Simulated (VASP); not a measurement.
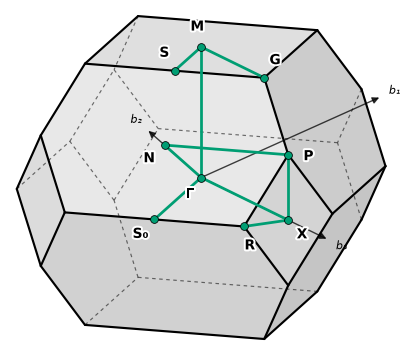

The figure shows the first Brillouin zone with its special points and a band path. Crystal: Mo₂N, an entry of the Crystallography Open Database, as set up for an electronic-structure calculation. The drawing is computed from the coordinates (standard cell, symmetry found to 0.002 Å).

Labels and path follow the convention of Hinuma et al. (2017), as computed by seekpath; the arrows show the directions of the reciprocal primitive vectors b₁, b₂, b₃.

Question: What lattice type do the shape and the labels point to?

Answer: A body-centred tetragonal lattice (tI; extended symbol tI2). The zone is a truncated octahedron in its combinatorial type: 14 faces (6 with 4 edges, 8 with 6 edges), 36 edges, 24 vertices.

Question: In which order does the conventional band path visit the special points?

Answer: Γ–X–P–N–Γ–M–S | S₀–Γ | X–R | G–M

The PBE single point behind this (6 atoms in its input) took 4.7 min on one MPI rank of Intel Xeon Platinum 8488C (Sapphire Rapids). Launch command: `mpirun -np 1 vasp_std > vasp.out`. The host was shared, so the time is rough.
